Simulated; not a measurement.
Single-point calculation, with input and output: GaAs

GaAs (slab, 4 atoms in the cell), computed with DFT PBE+D3(BJ), scalar-relativistic, plane waves, PAW, PAW set soft_1, no spin polarisation.

The structure derives from an entry of the Crystallography Open Database. Figures and captions count atoms from 1; the log counts them from 0 in places.

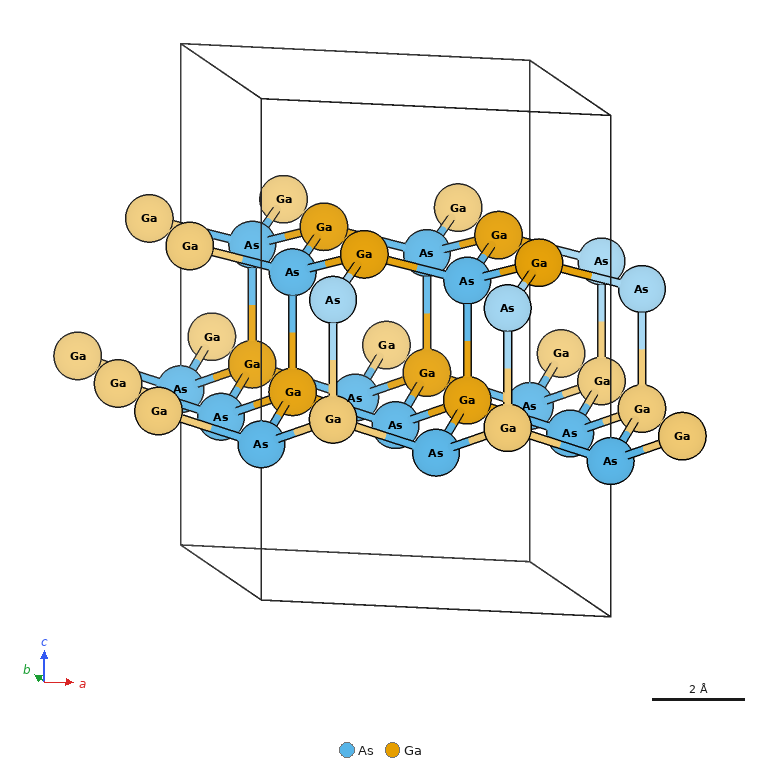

**Figure 1.** The structure (ball-and-stick view of the 2 × 2 repeat of the cell, with the vacuum cut short, seen slightly off an axis; neighbours outside the cell are drawn fainter). An atom can appear more than once, as a periodic image.

**Summary**

- outcome: converged
- electrons treated: 56
- free energy: −17279.1618 eV
- vacuum level above the Fermi level, top face: 3.21 eV
- vacuum level above the Fermi level, bottom face: 5.28 eV
- Fermi energy: −0.464 eV
- gap on the k-point mesh: 0.06 eV
- vacuum level above the Fermi level (upper face): 3.21 eV
- largest force (length of the vector): 0.483 eV/Å
- hardware: 1 thread of Arm Neoverse V2, 24 GiB of memory available, shared host
- wall time: 14 s
- peak memory: 0.44 GiB

**The input**
```yaml
crystal:
  lattice:
    - [4.0137031116, 0.0, 0.0]
    - [-2.0068515558, 3.4759688579, 0.0]
    - [0.0, 0.0, 21.4411958002]
  atoms:
    - { symbol: As, position: [0.0, 0.0, 0.1865567591] }
    - { symbol: Ga, position: [0.3333333333, 0.6666666667, 0.2247679543] }
    - { symbol: As, position: [0.3333333333, 0.6666666667, 0.3487431006] }
    - { symbol: Ga, position: [0.6666666667, 0.3333333333, 0.3796987759] }
basis:
  ecutwfc: 420
kpoints:
  mp_grid: { grid: [9, 9, 1] }
hamiltonian:
  xc: pbe
  pseudopotentials: { kind: paw, paw: { folder: soft_1 } }
  dispersion: d3bj
scf:
  occupations: { method: gaussian, width: 0.05 }
output:
  forces: true
  eigenvalues: true
efield:
  axis: 3
  dipole_correction: true
  ramp_width: 0.04
```

Run as:
```bash
dft run input.yaml --threads 1 --pin off --max-ram 3072MiB --backend cpu --events-out ev --progress --plain --runs-dir out
```

**Output**
```
Engine: dft, aarch64-unknown-linux-gnu
Pseudopotentials: kind: paw
Pseudopotential: As, paw, valence charge 15, recommended cutoff 420 eV (normal), [file]
Pseudopotential: Ga, paw, valence charge 13, recommended cutoff 420 eV (normal), [file]
Functional definition: PBE
  parameter kappa = 0.804
  parameter beta = 0.06672455060314922
  exchange = pbe_x(kappa = kappa, mu = beta*pi^2/3)
  correlation = pbe_c(beta = beta)
Crystal: 4 atoms, lattice volume = 299.137 Å³
Basis set: ecut = 420 eV, 5891 PW (Γ), exchange–correlation on 54×54×288 points (8 copies of the dense FFT grid, shifted against one another)
Bands: 34, of which v1, the nominal top of the filled ones, is band 28 counted from 1 (27 counted from 0)
Symmetry: 6 space group operations
Space group: P3m1 (ITA 156), of the structure as read, at distance tolerance 6.7e-5 Å
k-points: 12 of 81 (time reversal used)
Non-local potential: As, projectors of the file, l = 0: 2, l = 1: 2, l = 2: 3, l = 3: 1
Non-local potential: Ga, projectors of the file, l = 0: 2, l = 1: 2, l = 2: 3, l = 3: 1
PAW form: soft (Blöchl's): semilocal exchange-correlation on the pseudo side does not see the compensation charge
PAW one-centre angular grid: As, 590 points (default); XC on 64 Gauss nodes
PAW one-centre angular grid: Ga, 590 points (default); XC on 64 Gauss nodes
Initial density: superposition of atomic densities (neutral atoms: chi_scale 0, normalization atom)
Initial wavefunctions: pseudopotential atomic-orbital guess
Functional: x = pbe(κ = 0.804, μ = 0.2195149727645171), c = pbe(β = 0.06672455060314922)
SCF iter   1: F=—  HF=-17279.894846 eV  |F-HF|=—  |Δ(HF+E_count)|=         —  Δρ=2.17e-2  dr2=4.50e0  ethr=3.10e-3  p=0.000 e·Å  D=3.67e-7 V/Å  ΔV_dip=-0.00 eV  dr2_dipole=1.16e0  V_vac-E_F(+/−)=5.81/5.81 eV  ⟨swp⟩=7.0  Hψ=1865  notcnv=0
efield: sawtooth ramp at fractional position 0.7631 (placed from the atoms, in the widest stretch of the axis that holds none; the zero of the levels goes with the place), width 0.0400; the density the first Hamiltonian is built on has a dipole p = 0.000 e·Å; the dipole correction subtracts the counter field D = 3.67e-7 V/Å, which shifts the + side's vacuum level by -0.00 eV against the − side's; the planar-averaged density in the ramp window peaks in size at 1.2e-6 e/Å³
preconditioner: auto → Resta (q_TF=auto, 2.064 Å⁻¹)  ε∞=1.9  [insulator: Δε(μ)=1.253 eV  Ē_g=13.746 eV  σ=0.050 eV  W_gap=1.00  n_scr=56 (ndim 8)  ℏωp=12.9 eV  f_vac=0.633  D(μ)=0.00/eV (n_scr^D=0)  ε∞_Penn≈1.9  vacuum switching on, ρ_ref=1.4e-2 e/Å³]
SCF iter   2: F=—  HF=-17283.450495 eV  |F-HF|=—  |Δ(HF+E_count)|=    3.56e0  Δρ=3.54e-2  dr2=8.44e1  ethr=3.10e-3  p=0.554 e·Å  D=3.35e-1 V/Å  ΔV_dip=-7.19 eV  dr2_dipole=3.31e1  V_vac-E_F(+/−)=0.78/7.97 eV  ⟨swp⟩=4.9  Hψ=864  notcnv=0  defer=21  recentre
preconditioner: auto → LDOS  [insulator: Δε(μ)=0.208 eV  Ē_g=13.594 eV  σ=0.050 eV  W_gap=0.75  n_scr=56 (ndim 8)  ℏωp=12.9 eV  f_vac=0.640  D(μ)=6.75/eV (n_scr^D=54)  ε∞_Penn≈1.9  β→1.0]
SCF iter   3: F=—  HF=-17279.650852 eV  |F-HF|=—  |Δ(HF+E_count)|=    3.80e0  Δρ=1.77e-2  dr2=3.10e0  ethr=3.10e-3  p=0.024 e·Å  D=1.46e-2 V/Å  ΔV_dip=-0.31 eV  dr2_dipole=8.20e-1  V_vac-E_F(+/−)=5.47/5.78 eV  ⟨swp⟩=5.0  Hψ=894  notcnv=0  defer=14
SCF iter   4: F=—  HF=-17279.315515 eV  |F-HF|=—  |Δ(HF+E_count)|=   3.35e-1  Δρ=1.19e-2  dr2=1.04e0  ethr=3.10e-3  p=0.108 e·Å  D=6.51e-2 V/Å  ΔV_dip=-1.40 eV  dr2_dipole=2.18e-1  V_vac-E_F(+/−)=4.42/5.82 eV  ⟨swp⟩=2.2  Hψ=550  notcnv=0  defer=20
SCF iter   5: F=—  HF=-17279.292839 eV  |F-HF|=—  |Δ(HF+E_count)|=   2.27e-2  Δρ=7.29e-3  dr2=2.86e0  ethr=1.85e-3  p=0.224 e·Å  D=1.35e-1 V/Å  ΔV_dip=-2.90 eV  dr2_dipole=1.04e0  V_vac-E_F(+/−)=2.76/5.66 eV  ⟨swp⟩=3.8  Hψ=743  notcnv=0  defer=19  recentre
SCF iter   6: F=—  HF=-17279.175375 eV  |F-HF|=—  |Δ(HF+E_count)|=   1.17e-1  Δρ=4.04e-3  dr2=8.60e-2  ethr=1.85e-3  p=0.154 e·Å  D=9.34e-2 V/Å  ΔV_dip=-2.00 eV  dr2_dipole=9.95e-3  V_vac-E_F(+/−)=3.51/5.52 eV  ⟨swp⟩=2.5  Hψ=550  notcnv=0  defer=21
SCF iter   7: F=—  HF=-17279.168287 eV  |F-HF|=—  |Δ(HF+E_count)|=   7.09e-3  Δρ=1.35e-3  dr2=1.06e-1  ethr=1.54e-4  p=0.177 e·Å  D=1.07e-1 V/Å  ΔV_dip=-2.29 eV  dr2_dipole=3.73e-2  V_vac-E_F(+/−)=3.10/5.39 eV  ⟨swp⟩=3.2  Hψ=538  notcnv=0  defer=21
SCF iter   8: F=—  HF=-17279.164206 eV  |F-HF|=—  |Δ(HF+E_count)|=   4.08e-3  Δρ=8.98e-4  dr2=4.73e-2  ethr=1.54e-4  p=0.173 e·Å  D=1.04e-1 V/Å  ΔV_dip=-2.24 eV  dr2_dipole=1.78e-2  V_vac-E_F(+/−)=3.10/5.34 eV  ⟨swp⟩=1.7  Hψ=408  notcnv=0  defer=19
SCF iter   9: F=—  HF=-17279.161781 eV  |F-HF|=—  |Δ(HF+E_count)|=   2.43e-3  Δρ=2.03e-4  dr2=8.45e-4  ethr=8.44e-5  p=0.164 e·Å  D=9.93e-2 V/Å  ΔV_dip=-2.13 eV  dr2_dipole=3.60e-4  V_vac-E_F(+/−)=3.16/5.29 eV  ⟨swp⟩=1.5  Hψ=434  notcnv=0  defer=19
SCF iter  10: F=—  HF=-17279.161812 eV  |F-HF|=—  |Δ(HF+E_count)|=   3.08e-5  Δρ=1.56e-4  dr2=7.77e-4  ethr=1.51e-6  p=0.161 e·Å  D=9.75e-2 V/Å  ΔV_dip=-2.09 eV  dr2_dipole=2.61e-4  V_vac-E_F(+/−)=3.19/5.28 eV  ⟨swp⟩=2.3  Hψ=558  notcnv=0  defer=19
SCF iter  11: F=—  HF=-17279.161757 eV  |F-HF|=—  |Δ(HF+E_count)|=   5.45e-5  Δρ=3.94e-5  dr2=3.34e-5  ethr=1.39e-6  p=0.159 e·Å  D=9.64e-2 V/Å  ΔV_dip=-2.07 eV  dr2_dipole=1.13e-5  V_vac-E_F(+/−)=3.21/5.28 eV  ⟨swp⟩=1.1  Hψ=389  notcnv=0  defer=19
SCF iter  12: F=—  HF=-17279.161783 eV  |F-HF|=—  |Δ(HF+E_count)|=   2.64e-5  Δρ=1.68e-5  dr2=7.08e-6  ethr=5.97e-8  p=0.160 e·Å  D=9.65e-2 V/Å  ΔV_dip=-2.07 eV  dr2_dipole=2.40e-6  V_vac-E_F(+/−)=3.21/5.28 eV  ⟨swp⟩=1.6  Hψ=405  notcnv=0  defer=19
SCF iter  13: F=—  HF=-17279.161783 eV  |F-HF|=—  |Δ(HF+E_count)|=   1.46e-7  Δρ=4.42e-6  dr2=1.96e-7  ethr=1.26e-8  p=0.160 e·Å  D=9.66e-2 V/Å  ΔV_dip=-2.07 eV  dr2_dipole=3.93e-8  V_vac-E_F(+/−)=3.21/5.28 eV  ⟨swp⟩=1.9  Hψ=434  notcnv=0  defer=19
SCF iter  14: F=-17279.161783 eV  HF=-17279.161783 eV  |F-HF|=5.49e-10  |Δ(HF+E_count)|=   3.88e-8  Δρ=1.10e-6  dr2=1.55e-8  ethr=1.79e-10  p=0.160 e·Å  D=9.66e-2 V/Å  ΔV_dip=-2.07 eV  dr2_dipole=2.65e-9  V_vac-E_F(+/−)=3.21/5.28 eV  ⟨swp⟩=14.0  Hψ=2164  notcnv=0
SCF 1 converged in 14 iterations: F = -17279.161783 eV  dr2 = 1.55e-8
  greatest PAW one-centre occupation: 0.999 electrons in one spin orbital (limit 2), on the As atom at site 0 (counted from 0), in its partial waves of l = 2
```

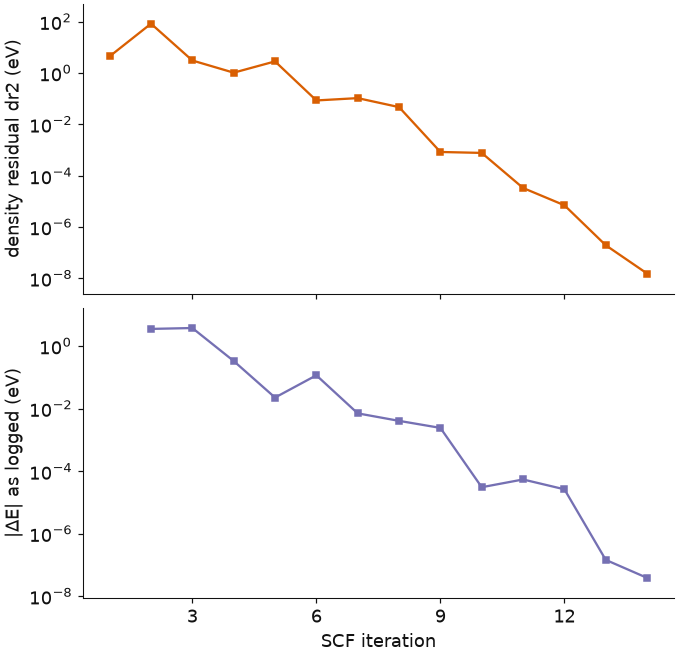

**Figure 2.** Convergence of the self-consistent field: density residual dr2 and size of the energy change against the SCF iteration. The residual falls unevenly and jumps up by a factor of two or more 2 times on the way down.

```
SCF converged after 14 iterations
Free energy (F): -17279.161783 eV
Harris-Foulkes:  -17279.161783 eV  (|F-HF|=5.49e-10)
Internal energy: -17279.160642 eV  (E = F + TS)
E sigma→0 (E₀):  -17279.161213 eV
Entropy (-TS):   -0.001141 eV (-0.285 meV/atom)
Fermi energy:    -0.463725 eV
Dipole field:    D = 0.096545 V/Å  (p = 0.159602 e·Å, saw-weighted, corrected)
Work function:   Φ+ = 3.2092 eV   Φ− = 5.2792 eV
Levels:          The Fermi level and band energies are counted from a zero that moves with the ramp; work functions are not
--- Per-component energies (eV) ---
  E_band       = -1124.025858
  E_kinetic    = 415.612830
  E_local      = -44192.165907  (includes V_loc(G=0)·N_el)
  E_nonlocal   = -975.623460
  E_hartree    = 22457.500408
  E_xc         = -266.016532
  E_vxc        = -257.173916  (∫ρ·V_xc dr)
  E_paw        = -8004.880248  (= ΣΔE_a)
  E_vpaw       = -1029.635085  (= ΣTr[D̂ρ^β])
  E_aug_tail   = -0.000428  (compensation charges beyond the density's cutoff)
  E_efield     = 0.007704  (sawtooth field / dipole correction)
  E_vefield    = -0.051682  (∫n·V_field dr)
  E_ewald      = 13287.244477
  E_disp       = -0.839485  (pairwise vdW)
  E_smearing   = -0.001141  (= −TS)
  E_closure    = 0.000000  (closes the sum)
  Σ components = -17279.161783   (vs F -17279.161783, Δ=0.00e0)
--- Forces (eV/Å), atoms counted from 1 ---
  atom   1  As     0.00000000    -0.00000000     0.48109043
  atom   2  Ga    -0.00000000    -0.00000000    -0.48326630
  atom   3  As     0.00000000    -0.00000000     0.01132038
  atom   4  Ga    -0.00000000    -0.00000000    -0.00909775
  max |Σ_I F_I| component: 4.68e-5 eV/Å
--- Band table (eV; the first three rows and the last of 12) ---
  k-point 0: bands = ["-36.6942", "-36.6858", "-36.6858", "-36.6778", "-36.6778", "-35.1975", "-35.1975", "-35.1924", "-35.1889", "-35.1889", "-16.3853", "-16.2984", "-16.2984", "-16.2354", "-16.2354", "-15.0619", "-14.9691", "-14.9691", "-14.9039", "-14.9039", "-13.3900", "-11.6482", "-5.8288", "-2.8184", "-2.1960", "-2.1960", "-0.4901", "-0.4901", "-0.4224", "0.5435", "1.4157", "2.8782", "2.9930", "2.9930"]
  k-point 1: bands = ["-36.6941", "-36.6858", "-36.6857", "-36.6778", "-36.6777", "-35.1975", "-35.1974", "-35.1924", "-35.1890", "-35.1889", "-16.3829", "-16.3023", "-16.2975", "-16.2370", "-16.2323", "-15.0585", "-14.9743", "-14.9687", "-14.9057", "-14.9008", "-13.2739", "-11.5322", "-5.8168", "-3.6069", "-2.5171", "-2.4249", "-1.4305", "-0.7086", "0.3119", "0.9118", "2.0966", "2.7636", "3.0780", "3.4170"]
  k-point 2: bands = ["-36.6938", "-36.6860", "-36.6857", "-36.6778", "-36.6774", "-35.1976", "-35.1971", "-35.1921", "-35.1890", "-35.1888", "-16.3794", "-16.3096", "-16.2957", "-16.2409", "-16.2236", "-15.0508", "-14.9868", "-14.9681", "-14.9101", "-14.8927", "-12.9422", "-11.2021", "-6.0710", "-4.8607", "-3.3263", "-2.8993", "-1.7315", "-1.1691", "0.2856", "1.1157", "2.3654", "3.1551", "3.7002", "4.1259"]
  k-point 11: bands = ["-36.6933", "-36.6861", "-36.6858", "-36.6773", "-36.6773", "-35.1973", "-35.1970", "-35.1916", "-35.1888", "-35.1888", "-16.3778", "-16.3128", "-16.2984", "-16.2451", "-16.2095", "-15.0327", "-15.0103", "-14.9735", "-14.9113", "-14.8815", "-11.7244", "-10.0191", "-7.9502", "-6.5868", "-5.2259", "-3.6385", "-3.0110", "-1.0320", "-0.4296", "2.2598", "3.2144", "4.1927", "4.6700", "5.4798"]
```

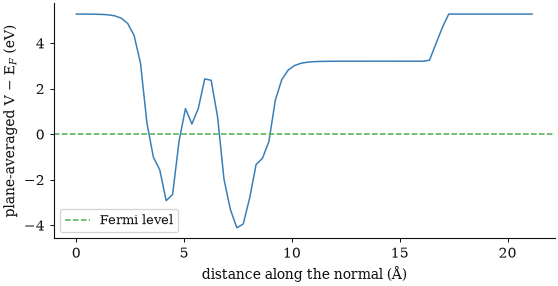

**Figure 3.** Plane average of the electrostatic potential energy of an electron across the cell, from the Fermi level. The vacuum level lies 3.21 eV above the Fermi level on the upper side and 5.28 eV on the lower.

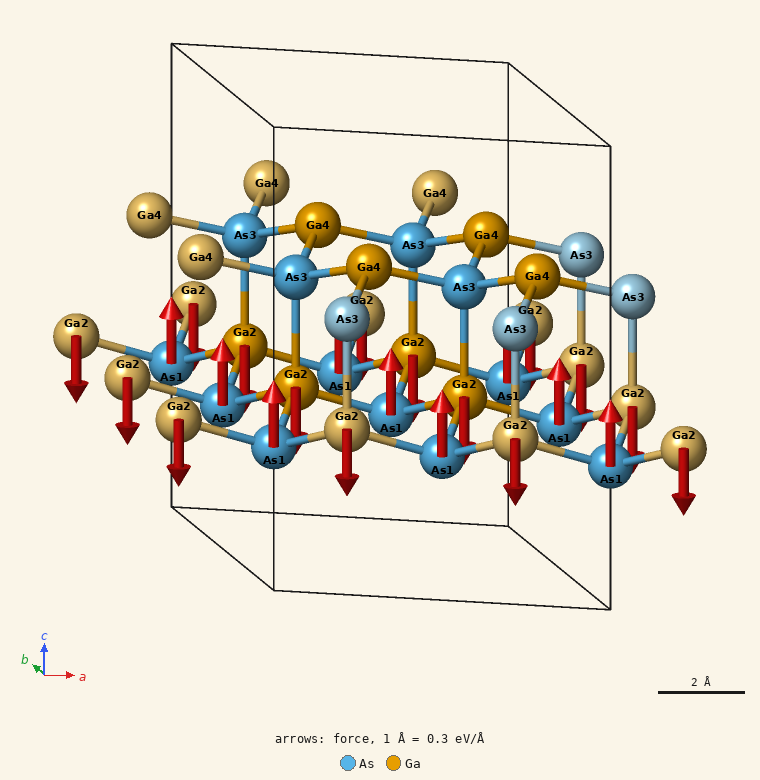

**Figure 4.** Forces on the atoms as red arrows (ball-and-stick view of the 2 × 2 repeat of the cell, with the vacuum cut short, seen slightly off an axis; neighbours outside the cell are drawn fainter; atoms are numbered from 1 in the order of the input); the smallest are left out. The largest act on Ga2 (0.48 eV/Å); As1 (0.48 eV/Å). The geometry is not a stationary point of this energy.
